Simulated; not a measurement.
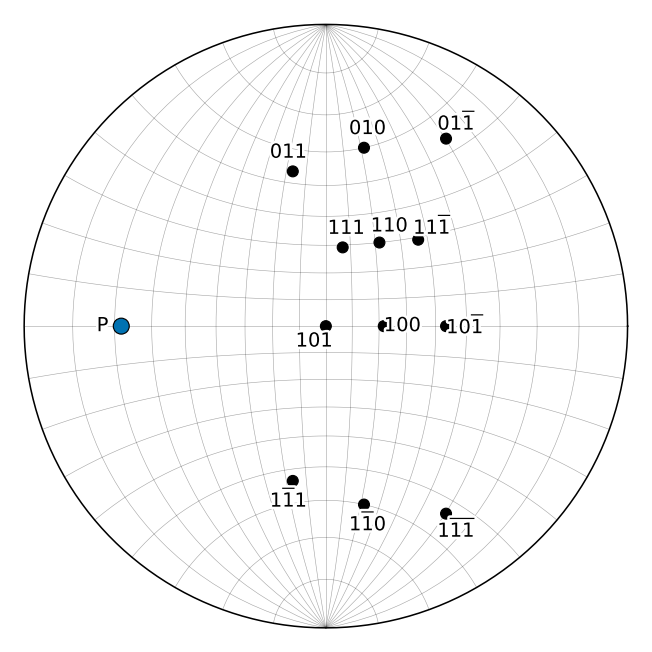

Stereographic projection of plane normals (upper hemisphere) centred on (1 0 1). Crystal: MoS2, the end point of a relaxation with DFT PBE, scalar-relativistic, plane waves, PAW; the starting structure was generated, so it need not be a known form of this composition. Geometry calculated from the standardised cell; symmetry tolerance 0.002 Å.

a = 3.194 Å, b = 3.194 Å, c = 6.945 Å, α = 90.00°, β = 90.00°, γ = 120.00°.

Index the pole marked P.

Answer. P is (0 0 1), in four indices (0 0 0 1), 68.3° from the centre.

What is the angle between the normals of (0 0 1) and (1 −1 0), and what are their d_hkl = 1/|g|?

Answer. 90.0°; d = 6.945 Å and 2.766 Å.

Cost: the PBE cell relaxation behind this (3 atoms in its input) took 92 s of wall time on one thread (processor not recorded). The program was a development build.
